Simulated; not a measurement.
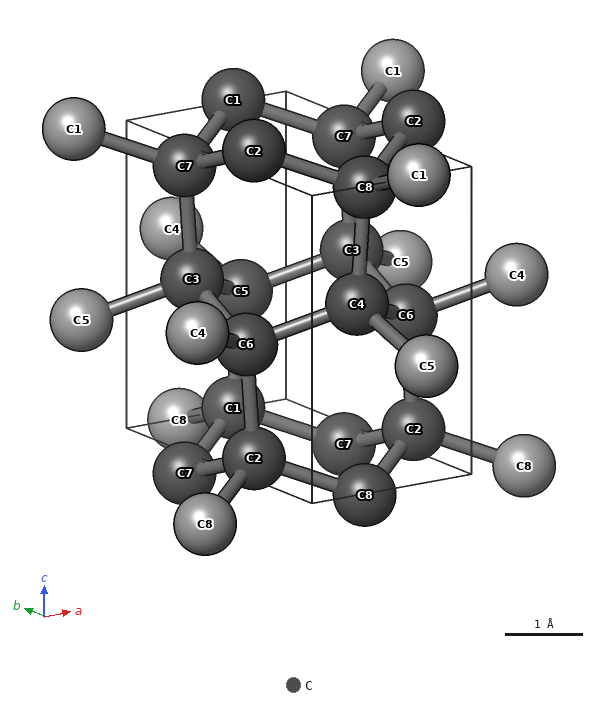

*The structure (ball-and-stick view of the cell of the calculation, set on other vectors, seen at an oblique angle; neighbours outside the cell are drawn fainter; atoms are numbered from 1 in the order of the input). An atom can appear more than once, as a periodic image.*

Near neighbours in the periodic cell (some may lie outside the picture): C has 4 C at 1.54 to 1.57 Å.

**C: single-point calculation**

The run: single-point calculation of C (Pbcn, 8 atoms in the cell). Method and program: DFT PBE, scalar-relativistic, plane waves, PAW, PAW set soft_1, no spin polarisation.

The structure derives from an entry of the Crystallography Open Database. Figures and captions count atoms from 1; the log counts them from 0 in places.

### Output
```
Engine: dft, aarch64-unknown-linux-gnu
Pseudopotentials: kind: paw
Pseudopotential: C, paw, valence charge 4, recommended cutoff 420 eV (normal), [file]
Functional definition: PBE
  parameter kappa = 0.804
  parameter beta = 0.06672455060314922
  exchange = pbe_x(kappa = kappa, mu = beta*pi^2/3)
  correlation = pbe_c(beta = beta)
Crystal: 8 atoms, lattice volume = 45.675 Å³
Basis set: ecut = 520 eV, 1235 PW (Γ), exchange–correlation on 40×64×72 points (8 copies of the dense FFT grid, shifted against one another)
Bands: 24, of which v1, the nominal top of the filled ones, is band 16 counted from 1 (15 counted from 0)
Symmetry: 8 space group operations
Space group: Pbcn (ITA 60), of the structure as read, at distance tolerance 3.6e-5 Å
k-points: 96 of 360
Non-local potential: C, projectors of the file, l = 0: 2, l = 1: 2, l = 2: 1
PAW form: soft (Blöchl's): semilocal exchange-correlation on the pseudo side does not see the compensation charge
PAW one-centre angular grid: C, 110 points (default); XC on 64 Gauss nodes
Initial density: superposition of atomic densities (chi_scale 0.1, normalization cell)
Initial wavefunctions: pseudopotential atomic-orbital guess
Functional: x = pbe(κ = 0.804, μ = 0.2195149727645171), c = pbe(β = 0.06672455060314922)
SCF iter   1: F=—  HF=-2008.057726 eV  |F-HF|=—  |Δ(HF+E_count)|=         —  Δρ=1.36e-1  dr2=6.01e0  ethr=3.10e-3  ⟨swp⟩=5.8  Hψ=10559  notcnv=0
preconditioner: auto → none  [insulator: Δε(μ)=4.371 eV  Ē_g=16.891 eV  σ=0.050 eV  W_gap=1.00  n_scr=10 (ndim 8)  ℏωp=31.1 eV  f_vac=0.000  D(μ)=0.00/eV (n_scr^D=0)  ε∞_Penn≈4.4]
SCF iter   2: F=—  HF=-2006.106036 eV  |F-HF|=—  |Δ(HF+E_count)|=    1.95e0  Δρ=5.45e-2  dr2=8.40e-1  ethr=3.10e-3  ⟨swp⟩=2.9  Hψ=5418  notcnv=0  defer=298
SCF iter   3: F=—  HF=-2005.904252 eV  |F-HF|=—  |Δ(HF+E_count)|=   2.02e-1  Δρ=5.99e-3  dr2=5.30e-3  ethr=2.62e-3  ⟨swp⟩=2.8  Hψ=3914  notcnv=0  defer=298
SCF iter   4: F=—  HF=-2005.906135 eV  |F-HF|=—  |Δ(HF+E_count)|=   1.88e-3  Δρ=2.71e-4  dr2=1.25e-5  ethr=1.66e-5  ⟨swp⟩=2.4  Hψ=3427  notcnv=0  defer=298
SCF iter   5: F=—  HF=-2005.906155 eV  |F-HF|=—  |Δ(HF+E_count)|=   2.02e-5  Δρ=3.18e-5  dr2=1.20e-7  ethr=3.90e-8  ⟨swp⟩=2.0  Hψ=3650  notcnv=0  defer=298
SCF iter   6: F=-2005.906155 eV  HF=-2005.906155 eV  |F-HF|=2.34e-10  |Δ(HF+E_count)|=   2.87e-7  Δρ=1.71e-6  dr2=1.08e-9  ethr=3.13e-10  ⟨swp⟩=15.0  Hψ=17136  notcnv=0
SCF 1 converged in 6 iterations: F = -2005.906155 eV  dr2 = 1.08e-9
  greatest PAW one-centre occupation: 0.646 electrons in one spin orbital (limit 2), on the C atom at site 6 (counted from 0), in its partial waves of l = 0
SCF converged after 6 iterations
Free energy (F): -2005.906155 eV
Harris-Foulkes:  -2005.906155 eV  (|F-HF|=2.34e-10)
Internal energy: -2005.906155 eV  (E = F + TS)
E sigma→0 (E₀):  -2005.906155 eV
Fermi energy:    15.208618 eV
--- Per-component energies (eV) ---
  E_band       = 137.946908
  E_kinetic    = 716.459192
  E_local      = -444.207672  (includes V_loc(G=0)·N_el)
  E_nonlocal   = 183.630759
  E_hartree    = 106.955486
  E_xc         = -381.112659
  E_vxc        = -470.656122  (∫ρ·V_xc dr)
  E_paw        = -799.445154  (= ΣΔE_a)
  E_vpaw       = -61.189750  (= ΣTr[D̂ρ^β])
  E_aug_tail   = 0.000015  (compensation charges beyond the density's cutoff)
  E_ewald      = -1388.186122
  E_smearing   = -0.000000  (= −TS)
  E_closure    = 0.000000  (closes the sum)
  Σ components = -2005.906155   (vs F -2005.906155, Δ=0.00e0)
--- Forces (eV/Å), atoms counted from 1 ---
  atom   1  C      1.54734106     0.03604050     0.02602306
  atom   2  C     -1.54734106     0.03604050     0.02602306
  atom   3  C     -1.54734106    -0.03604050     0.02602306
  atom   4  C      1.54734106    -0.03604050     0.02602306
  atom   5  C     -1.54734106     0.03604050    -0.02602306
  atom   6  C      1.54734106     0.03604050    -0.02602306
  atom   7  C      1.54734106    -0.03604050    -0.02602306
  atom   8  C     -1.54734106    -0.03604050    -0.02602306
  max |Σ_I F_I| component: 6.94e-18 eV/Å
--- Stress (GPa, compression-positive) ---
       -1.519214       0.000000       0.000000
        0.000000       0.405433       0.000000
        0.000000       0.000000       0.284915
  P = ⅓ Tr σ = -0.2763 GPa (-2.763 kbar)
--- Band table (eV; the first three rows and the last of 96) ---
  k-point 0: bands = ["-8.1888", "-2.9672", "-2.6470", "-1.1172", "-0.0814", "2.1760", "3.5623", "4.3313", "7.1484", "7.6652", "10.3714", "10.4457", "10.5097", "13.1110", "13.1851", "13.5644", "18.3366", "18.5052", "18.5170", "18.8274", "21.2849", "21.5203", "21.6889", "21.8677"]
  k-point 1: bands = ["-8.0168", "-4.0664", "-2.4920", "0.0787", "0.2036", "1.0993", "3.7720", "4.8764", "7.3020", "8.3723", "9.6271", "10.1074", "10.5354", "12.8354", "12.8544", "12.9284", "18.3478", "18.6369", "18.9386", "19.1253", "21.5797", "21.6223", "21.6624", "22.0465"]
  k-point 2: bands = ["-7.5028", "-5.4881", "-2.0286", "-0.2054", "0.5472", "1.7550", "3.3499", "6.8671", "7.6224", "7.7477", "9.3371", "9.7169", "10.9327", "11.1285", "12.1544", "12.3043", "18.4223", "18.6703", "19.7336", "19.9039", "21.1191", "21.3871", "22.4067", "23.2266"]
  k-point 95: bands = ["-1.4570", "-1.4570", "-1.4570", "-1.4570", "0.5716", "0.5716", "0.5716", "0.5716", "8.4884", "8.4884", "8.4884", "8.4884", "8.7777", "8.7777", "8.7777", "8.7777", "19.2405", "19.2405", "19.2405", "19.2405", "19.9446", "19.9446", "19.9446", "19.9446"]
```

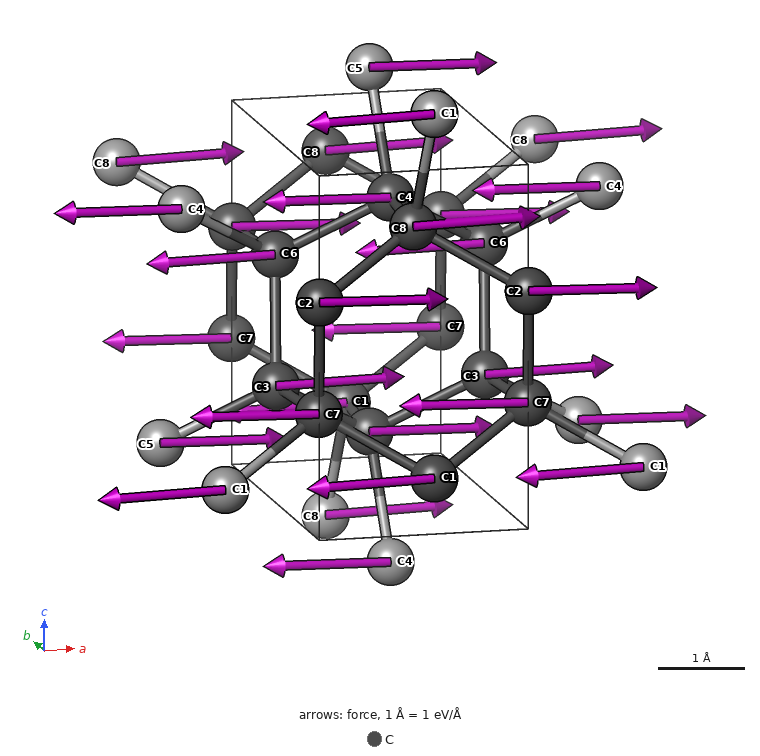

*Forces on the atoms as pink arrows (ball-and-stick view of the cell of the calculation, seen slightly off an axis; neighbours outside the cell are drawn fainter; atoms are numbered from 1 in the order of the input).*

The largest act on all 8 C atoms (1.55 eV/Å). The geometry is not a stationary point of this energy.

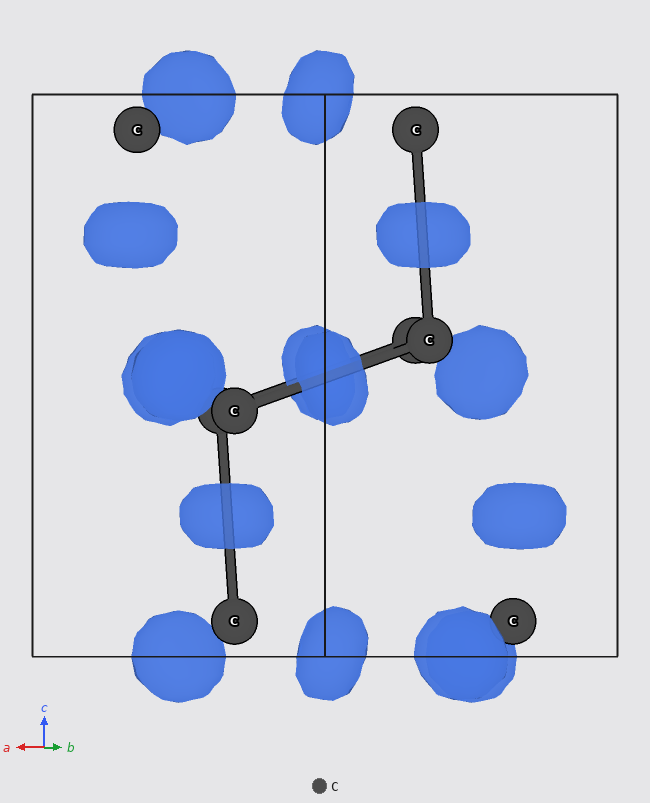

*Isosurface of the electron localisation function at 0.85 (blue), seen along [110]. Only the valence region is drawn (cores and ρ < 0.01 e/Å³ removed). Sticks mark near contacts. The outline is the cell set on symmetry axes.*

Values along some short contacts: In a PAW calculation such maps are meaningful between the atoms, not at the nuclei.

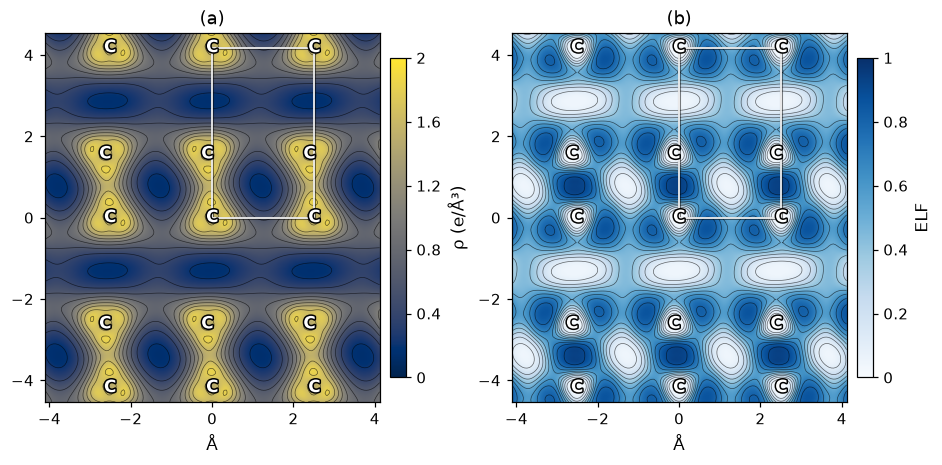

*(a) valence pseudo-density; (b) electron localisation function on the (010) plane of the conventional cell.*

The section cuts through C sites. Away from the nuclei the density in this plane falls to 0.14 e/Å³ at its lowest.

This output came from the following input.

### Input file
```yaml
crystal:
  lattice:
    - [-2.5116408742, 0.0, 0.0]
    - [0.0, 0.0, -4.1802949113]
    - [0.0, -4.3502896045, 0.0]
  atoms:
    - { symbol: C, position: [0.5238887656, 0.9372685928, 0.1666666667] }
    - { symbol: C, position: [-0.0238887656, 0.9372685928, 0.6666666667] }
    - { symbol: C, position: [-0.0238887656, 0.4372685928, 0.3333333333] }
    - { symbol: C, position: [0.5238887656, 0.4372685928, 0.8333333333] }
    - { symbol: C, position: [0.4761112344, 0.5627314072, 0.1666666667] }
    - { symbol: C, position: [0.0238887656, 0.5627314072, 0.6666666667] }
    - { symbol: C, position: [0.0238887656, 0.0627314072, 0.3333333333] }
    - { symbol: C, position: [0.4761112344, 0.0627314072, 0.8333333333] }
basis:
  ecutwfc: 520.0
kpoints:
  mp_grid: { grid: [10, 6, 6] }
hamiltonian:
  xc: pbe
  pseudopotentials: { kind: paw, paw: { folder: soft_1 } }
scf:
  occupations: { method: gaussian, width: 0.05 }
output:
  forces: true
  stress: true
  eigenvalues: true
  write_density: true
  write_potential: true
  elf: true
  volumetric_format: npy
```

Launch command:
```bash
dft run input.yaml --threads 2 --pin off --max-ram 4096MiB --backend cpu --events-out ev --progress --plain --runs-dir out
```

### Key numbers

```csv
quantity,value
outcome,converged
space group (tolerance 0.01 Å),Pbcn (60)
electrons treated,32
free energy,−2005.9062 eV
Fermi energy,15.209 eV
gap on the k-point mesh,3.29 eV
pressure,−0.28 GPa
largest force (length of the vector),1.548 eV/Å
hardware,"2 threads of Arm Neoverse N1, 98 GiB of memory available, shared host"
wall time,9.5 s (CPU time 18 s)
peak memory,0.38 GiB
```
